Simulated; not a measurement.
# Geometry relaxation, with input and output: Pt (part 2 of 3)

Pt (9 atoms in the cell); DFT PBE, scalar-relativistic, plane waves, PAW, no spin polarisation; cutoff 420 eV, 1×1×14 k-mesh, Gaussian smearing of 0.05 eV. The structure derives from an entry of the Crystallography Open Database. It belongs to a series of runs on one base structure; here: wire along [0 0 1], 9 atoms a period.

Geometry of the input (Å; fractional positions):
```
13.0000  0.0000  0.0000
0.0000  13.3000  0.0000
0.0000  0.0000  3.9701
Pt 0.5000  0.5000  0.0000
Pt 0.5000  0.3507  0.5000
Pt 0.5000  0.6493  0.5000
Pt 0.3473  0.5000  0.5000
Pt 0.6527  0.5000  0.5000
Pt 0.3473  0.3507  0.0000
Pt 0.3473  0.6493  0.0000
Pt 0.6527  0.3507  0.0000
Pt 0.6527  0.6493  0.0000
```

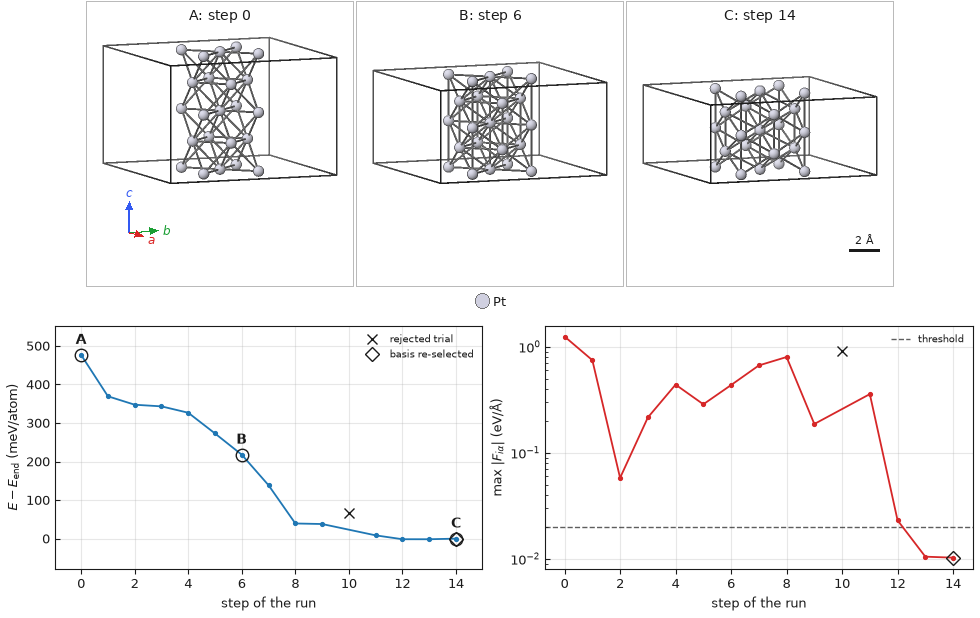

**Figure 1.** Frames of the relaxation (ball-and-stick view of the 2 repeat of the cell, with the vacuum cut short, seen slightly off an axis) above the curves, on which the letters mark them (the first geometry is step 0 here and step 1 in the log).

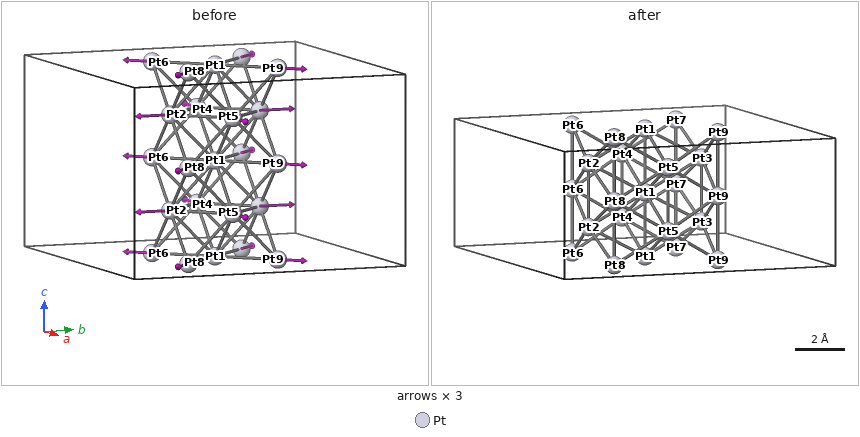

**Figure 2.** Before (left) and after (right) the relaxation, at one scale (ball-and-stick view of the 2 repeat of the cell, with the vacuum cut short, seen slightly off an axis). The pink arrows give the displacements (without the part carried along by the change of the cell), magnified 3 times. The largest moves relative to the cell, 0.53 Å, are those of Pt2, Pt3, Pt4 and Pt5. Along the periodic axis the drawn cell goes c 7.940 → 5.293 Å (−33.3 %). Among the contacts that change: Pt1–Pt1 3.970 → 2.646 Å, Pt2–Pt4 2.807 → 3.554 Å, Pt1–Pt6 2.807 → 3.251 Å, Pt2–Pt6 2.807 → 2.661 Å. New near contacts form: Pt1–Pt1 (3.97 → 2.65 Å), Pt2–Pt2 (3.97 → 2.65 Å), Pt3–Pt3 (3.97 → 2.65 Å), Pt4–Pt4 (3.97 → 2.65 Å). Among the angles that change: Pt1–Pt2–Pt1 90.0° → 55.5°, Pt6–Pt2–Pt6 90.0° → 59.6°, Pt6–Pt2–Pt8 90.0° → 119.5°. Over 13 geometry steps the energy falls by 478 meV per atom. Largest force component: 1.2 eV/Å at the start, 0.01 eV/Å at the end. The line search rejected the trial step at point 10 (counted from 0) and went back. A last SCF at the same geometry on a re-selected plane-wave basis shifts the energy by +1.6 meV per atom. (Atoms are counted from 1 in the order of the input.)

```
basis re-selected at this cell: Δ(F+E_penalty+E_count) = +1.396e-2 eV, ΔP = +0.000 GPa vs the last step (what re-selecting the basis moved, of the pressure what is left beyond the Pulay correction that the steps carried, after the strain that the cell walked since its last selection, with what the two solves' SCF thresholds leave and, on support functions, any second-order correction that the steps lacked; it is no measure of the basis error at this ecutwfc). The dense FFT grid was sized anew with the basis: this SCF ran on 90×90×18 points, the steps before it on 90×90×27, so part of this shift can come from that change (see relax.cell in the input reference). This SCF's stress stands 9.88e-3 GPa from its target on what of the cell is left free (relax.cell.stress_tol is 3.00e-2 GPa) and its largest allowed force component is 1.03e-2 eV/Å (relax.f_tol is 2.00e-2 eV/Å): within both
WARN: The output density's exchange-correlation potential varies sharply where the density is thin. Do not read a vacuum level from v_tot or v_xc, or from such a field of the output density. On a cell that repeats whose density bears no net charge and no dipole along the vacuum's axis use v_es (v_loc + v_h of the components); under efield.dipole_correction with no amplitude use v_es + v_field, which holds any external_charges[].barrier, or the levels of the report's work_function block, which leave it out; under a non-zero efield.amplitude the vacuum is tilted and has no level; on a cell that repeats and bears such a dipole with no correction it is tilted too, and efield.dipole_correction with no amplitude gives each side of its ramp a level where efield: is served; in a cell that repeats whose density bears a net charge (total_charge, or a fill off its count) it is curved and has none; of a slab under crystal.periodic whose density bears no net charge use v_es, which has a level on each side, short of where the two are joined; of another it falls or rises all the way out and has none; of a slab beside external_charges read slab_vacuum_level instead, which it has where they leave it neutral. The grid or the basis barely resolves most such structure, and the values can differ between equally converged runs; as a rule a tighter scf.convergence.dr2_threshold does not remove it. Where the density itself ripples (under the LDA too) a higher basis.ecutwfc lessens it. The files hold the spikes' plane waves up to the density's cutoff. Files: v_tot_of_output_density and the like, and their columns of v_z.tsv (output.write_potential); v_xc_of_output_density and the like, and their columns of v_comp_z.tsv (output.write_potential_components). Measured: with its Gaussian average of σ = 0.25 Å subtracted twice, the exchange-correlation potential is over 0.1 eV at 8600 of the grid points where the equally averaged density (valence and model cores) is under 1e-3 e/Å³, and 1.38 eV at the most among them, at an averaged density of 1.2e-4 e/Å³. The input density's (outcome.potential() and, of a run that writes arrays, v_tot and v_xc) is over 0.1 eV, so measured, at 8604 points of its own thin density, 1.38 eV at the most. See output.write_potential in the manual, Limitations
SCF converged after 10 iterations
Free energy (F): -112699.686556 eV
Harris-Foulkes:  -112699.686556 eV  (|F-HF|=1.46e-11)
Internal energy: -112699.661485 eV  (E = F + TS)
E sigma→0 (E₀):  -112699.674020 eV
Entropy (-TS):   -0.025071 eV (-2.786 meV/atom)
Fermi energy:    2.993140 eV
--- Per-component energies (eV) ---
  E_band       = -4365.469679
  E_kinetic    = 5733.096461
  E_local      = -95313.340998  (includes V_loc(G=0)·N_el)
  E_nonlocal   = 1804.206960
  E_hartree    = 44362.842977
  E_xc         = -2346.612051
  E_vxc        = -2711.887378  (∫ρ·V_xc dr)
  E_paw        = -85089.228257  (= ΣΔE_a)
  E_vpaw       = -2603.232633  (= ΣTr[D̂ρ^β])
  E_aug_tail   = 0.001755  (compensation charges beyond the density's cutoff)
  E_ewald      = 18149.371668
  E_smearing   = -0.025071  (= −TS)
  E_closure    = -0.000000  (closes the sum)
  Σ components = -112699.686556   (vs F -112699.686556, Δ=0.00e0)
--- Forces (eV/Å), atoms counted from 1 ---
  atom   1  Pt    -0.00000000     0.00000000     0.00000000
  atom   2  Pt    -0.00000000     0.01026947     0.00000000
  atom   3  Pt     0.00000000    -0.01026947     0.00000000
  atom   4  Pt     0.00961007     0.00000000     0.00000000
  atom   5  Pt    -0.00961007     0.00000000     0.00000000
  atom   6  Pt    -0.00099910    -0.00046045     0.00000000
  atom   7  Pt    -0.00099910     0.00046045     0.00000000
  atom   8  Pt     0.00099910    -0.00046045     0.00000000
  atom   9  Pt     0.00099910     0.00046045     0.00000000
  max |Σ_I F_I| component: 3.90e-18 eV/Å
--- Stress (GPa, compression-positive) ---
       -0.012204       0.000000       0.000000
        0.000000      -0.015957       0.000000
        0.000000       0.000000      -0.009880
  P = ⅓ Tr σ = -0.0127 GPa (-0.127 kbar)
--- Band table (eV; the first three rows and the last of 8) ---
  k-point 0: bands = ["-95.1090", "-95.1073", "-95.1071", "-95.1058", "-94.9684", "-94.9519", "-94.9505", "-94.9505", "-94.9492", "-49.6174", "-49.5941", "-49.5935", "-49.5642", "-49.3334", "-49.3149", "-49.3145", "-49.2903", "-49.2448", "-49.2443", "-49.2219", "-49.1976", "-49.1975", "-49.1942", "-49.1818", "-49.1400", "-49.1399", "-49.0815", "-49.0177", "-49.0174", "-48.9858", "-48.9580", "-48.9579", "-48.9089", "-48.8911", "-48.8910", "-48.8826", "-5.3745", "-4.2477", "-4.2472", "-3.7227", "-3.5973", "-3.2113", "-3.2082", "-3.2077", "-3.1759", "-2.0958", "-1.2932", "-1.2930", "-1.1497", "-1.0156", "-0.4875", "-0.4874", "-0.4784", "-0.2560", "-0.2312", "0.0235", "0.0720", "0.0722", "0.3760", "0.4407", "0.4417", "0.6442", "0.8801", "0.8805", "0.9612", "1.1413", "1.2893", "1.2903", "1.7376", "1.7756", "1.7764", "1.8669", "1.9457", "2.1103", "2.1719", "2.1720", "2.3199", "2.4253", "2.6286", "2.7473", "2.9431", "3.1272", "3.1280", "3.3706", "3.5757", "3.5759", "3.6607", "3.7068", "3.7097", "4.5535", "4.5621", "5.9775", "6.0429", "7.0140", "8.0271", "8.2805", "8.3618", "8.3941"]
  k-point 1: bands = ["-95.1078", "-95.1062", "-95.1059", "-95.1047", "-94.9674", "-94.9508", "-94.9495", "-94.9495", "-94.9483", "-49.6112", "-49.5909", "-49.5903", "-49.5648", "-49.3537", "-49.3377", "-49.3374", "-49.3188", "-49.2414", "-49.2410", "-49.2380", "-49.2196", "-49.2196", "-49.2049", "-49.1843", "-49.1344", "-49.1343", "-49.0840", "-49.0484", "-49.0043", "-48.9838", "-48.9573", "-48.9573", "-48.9061", "-48.8905", "-48.8905", "-48.8827", "-5.2170", "-4.0772", "-4.0768", "-3.5387", "-3.4232", "-3.0221", "-3.0108", "-3.0103", "-2.9956", "-2.0070", "-1.2808", "-1.2806", "-1.1622", "-0.9722", "-0.4781", "-0.4703", "-0.4612", "-0.4611", "-0.2303", "-0.1664", "-0.1634", "-0.1631", "0.3544", "0.3550", "0.5151", "0.7749", "0.9309", "0.9314", "0.9547", "1.0866", "1.1516", "1.1521", "1.4586", "1.6046", "1.7777", "1.7777", "1.9163", "1.9210", "2.1788", "2.1792", "2.2223", "2.2989", "2.7885", "2.9051", "2.9067", "2.9559", "2.9858", "2.9865", "3.2932", "3.3537", "3.4127", "4.1577", "4.1599", "5.1319", "5.1411", "6.2187", "6.4725", "7.2891", "8.1197", "8.3732", "8.5938", "8.6293"]
  k-point 2: bands = ["-95.1043", "-95.1029", "-95.1027", "-95.1016", "-94.9644", "-94.9477", "-94.9466", "-94.9466", "-94.9455", "-49.5933", "-49.5839", "-49.5833", "-49.5698", "-49.4097", "-49.3970", "-49.3967", "-49.3875", "-49.2827", "-49.2827", "-49.2791", "-49.2685", "-49.2241", "-49.2236", "-49.1677", "-49.1275", "-49.1274", "-49.1093", "-49.0913", "-48.9925", "-48.9783", "-48.9556", "-48.9556", "-48.8995", "-48.8893", "-48.8892", "-48.8832", "-4.7752", "-3.6153", "-3.6148", "-3.0288", "-2.9479", "-2.5635", "-2.4827", "-2.4490", "-2.4485", "-1.6613", "-1.2586", "-1.2584", "-1.2448", "-0.9508", "-0.8711", "-0.7147", "-0.7140", "-0.6955", "-0.4474", "-0.3034", "-0.3033", "0.0803", "0.0810", "0.0964", "0.6968", "0.7653", "0.7654", "0.8346", "0.8711", "0.9348", "0.9864", "0.9870", "1.0128", "1.3115", "1.5732", "1.7301", "1.7304", "1.8853", "1.9064", "2.1547", "2.1553", "2.2286", "2.4306", "2.4318", "2.7403", "2.7409", "2.9483", "3.0714", "3.1666", "3.5549", "3.9982", "4.7135", "4.7163", "6.1509", "6.1634", "6.6711", "7.4896", "7.9618", "8.3873", "8.6460", "9.1183", "9.1560"]
  k-point 7: bands = ["-95.0840", "-95.0839", "-95.0837", "-95.0836", "-94.9471", "-94.9296", "-94.9296", "-94.9296", "-94.9296", "-49.7484", "-49.7333", "-49.7320", "-49.7315", "-49.7176", "-49.7019", "-49.7017", "-49.6328", "-49.4685", "-49.4433", "-49.4010", "-49.4006", "-49.3557", "-49.1602", "-49.1598", "-49.1537", "-49.1327", "-49.1327", "-49.1189", "-48.9490", "-48.9489", "-48.9459", "-48.9370", "-48.8936", "-48.8842", "-48.8841", "-48.8761", "-2.8816", "-2.7820", "-2.7816", "-2.6465", "-2.5979", "-2.5813", "-2.5805", "-2.4605", "-2.4013", "-1.9642", "-1.9639", "-1.8279", "-1.5363", "-1.2823", "-1.2820", "-1.1468", "-0.8362", "-0.8355", "0.3432", "0.3485", "0.4205", "0.6391", "0.6395", "0.7784", "1.3409", "1.3410", "1.4751", "1.5492", "1.5769", "1.7126", "1.7128", "1.8003", "1.9943", "2.0302", "2.1044", "2.3229", "2.3230", "2.8295", "2.9422", "2.9431", "3.1597", "3.1599", "3.1948", "3.4224", "3.5769", "5.3969", "6.0016", "6.0547", "6.0550", "6.3170", "6.5084", "6.5091", "7.4537", "7.9060", "9.2985", "9.3302", "9.5096", "9.5152", "9.7932", "10.8668", "10.8751", "11.8439"]
--- Relaxed structure (14 steps of the walk, 13 accepted, 1 SCFs on fresh bases) ---
  F+E_penalty+E_count = -112699.68655578 eV   max|allowed force component| = 1.027e-2 eV/Å   (the final SCF, on the basis selected at the relaxed cell)
  cell:  # Å, volume = 457.5421 Å³
    - [13.0, 0.0, 0.0]
    - [0.0, 13.3, 0.0]
    - [0.0, 0.0, 2.6462817623128974]
  atoms:
    - { symbol: Pt, position: [0.5, 0.5, 0.0] }
    - { symbol: Pt, position: [0.5, 0.3110125604922603, 0.5] }
    - { symbol: Pt, position: [0.5, 0.6889874395077398, 0.5] }
    - { symbol: Pt, position: [0.3066852267848831, 0.5, 0.5] }
    - { symbol: Pt, position: [0.6933147732151174, 0.5, 0.5] }
    - { symbol: Pt, position: [0.3231503215305754, 0.3271235851244385, 0.0] }
    - { symbol: Pt, position: [0.3231503215305754, 0.6728764148755615, 0.0] }
    - { symbol: Pt, position: [0.6768496784694251, 0.3271235851244385, 0.0] }
    - { symbol: Pt, position: [0.6768496784694251, 0.6728764148755615, 0.0] }
--- Löwdin populations: 9 sites ---
  site symbol       q [e]
     0     Pt     17.7871
     1     Pt     17.8726
     2     Pt     17.8726
     3     Pt     17.8725
     4     Pt     17.8725
     5     Pt     17.9081
     6     Pt     17.9081
     7     Pt     17.9081
     8     Pt     17.9081
  spilling = 0.006732 (of n_electrons = 162.000000)
```

### File populations.tsv
```
# site	symbol	l	j	q
# orbitals = lowdin
# n_electrons = 162.000000
# spilling = 0.006732
0	Pt	0_5S	-	1.986528
0	Pt	0_6S	-	0.873381
0	Pt	1_5P	-	5.997662
0	Pt	2_5D	-	8.929510
1	Pt	0_5S	-	1.986287
1	Pt	0_6S	-	0.984684
1	Pt	1_5P	-	5.997065
1	Pt	2_5D	-	8.904515
2	Pt	0_5S	-	1.986287
2	Pt	0_6S	-	0.984684
2	Pt	1_5P	-	5.997065
2	Pt	2_5D	-	8.904515
3	Pt	0_5S	-	1.986288
3	Pt	0_6S	-	0.984595
3	Pt	1_5P	-	5.997065
3	Pt	2_5D	-	8.904593
4	Pt	0_5S	-	1.986288
4	Pt	0_6S	-	0.984595
4	Pt	1_5P	-	5.997065
4	Pt	2_5D	-	8.904593
5	Pt	0_5S	-	1.988790
5	Pt	0_6S	-	1.016073
5	Pt	1_5P	-	5.995331
5	Pt	2_5D	-	8.907865
6	Pt	0_5S	-	1.988790
6	Pt	0_6S	-	1.016073
6	Pt	1_5P	-	5.995331
6	Pt	2_5D	-	8.907865
7	Pt	0_5S	-	1.988790
7	Pt	0_6S	-	1.016073
7	Pt	1_5P	-	5.995331
7	Pt	2_5D	-	8.907865
8	Pt	0_5S	-	1.988790
8	Pt	0_6S	-	1.016073
8	Pt	1_5P	-	5.995331
8	Pt	2_5D	-	8.907865
```

### Trajectory as extended XYZ (Å, eV, eV/Å), 15 frames, from step=1 to step=15
```
9
Lattice="13.0000 0.0000 0.0000 0.0000 13.3000 0.0000 0.0000 0.0000 3.9701" Properties=species:S:1:pos:R:3:forces:R:3 step=1 energy=-112695.39905 pressure_GPa=-3.41
Pt    6.5000    6.6500    0.0000    0.0000   0.0000   0.0000
Pt    6.5000    4.6649    1.9851    0.0000   0.4361   0.0000
Pt    6.5000    8.6351    1.9851    0.0000  -0.4361   0.0000
Pt    4.5149    6.6500    1.9851    0.4363   0.0000   0.0000
Pt    8.4851    6.6500    1.9851   -0.4363   0.0000   0.0000
Pt    4.5149    4.6649    0.0000    1.2485   1.2483   0.0000
Pt    4.5149    8.6351    0.0000    1.2485  -1.2483   0.0000
Pt    8.4851    4.6649    0.0000   -1.2485   1.2483   0.0000
Pt    8.4851    8.6351    0.0000   -1.2485  -1.2483   0.0000
9
Lattice="13.0000 0.0000 0.0000 0.0000 13.3000 0.0000 0.0000 0.0000 3.8443" Properties=species:S:1:pos:R:3:forces:R:3 step=2 energy=-112696.36332 pressure_GPa=0.88
Pt    6.5000    6.6500    0.0000    0.0000   0.0000   0.0000
Pt    6.5000    4.7119    1.9222    0.0000  -0.7474   0.0000
Pt    6.5000    8.5881    1.9222    0.0000   0.7474   0.0000
Pt    4.5620    6.6500    1.9222   -0.7472   0.0000   0.0000
Pt    8.4380    6.6500    1.9222    0.7472   0.0000   0.0000
Pt    4.6529    4.8028    0.0000   -0.2775  -0.2776   0.0000
Pt    4.6529    8.4972    0.0000   -0.2775   0.2776   0.0000
Pt    8.3471    4.8028    0.0000    0.2775  -0.2776   0.0000
Pt    8.3471    8.4972    0.0000    0.2775   0.2776   0.0000
```

Run time: the PBE cell relaxation behind this (9 atoms in its input) took 4.2 min on 4 threads of AMD EPYC 7R43 (Zen 3), with a peak memory of 1.7 GiB. The command was `dft run input.yaml --threads 4 --pin off --max-ram 11264MiB --backend cpu --events-out ev --progress --plain --runs-dir out`. The host was shared, so the time is rough. The program was a development build.
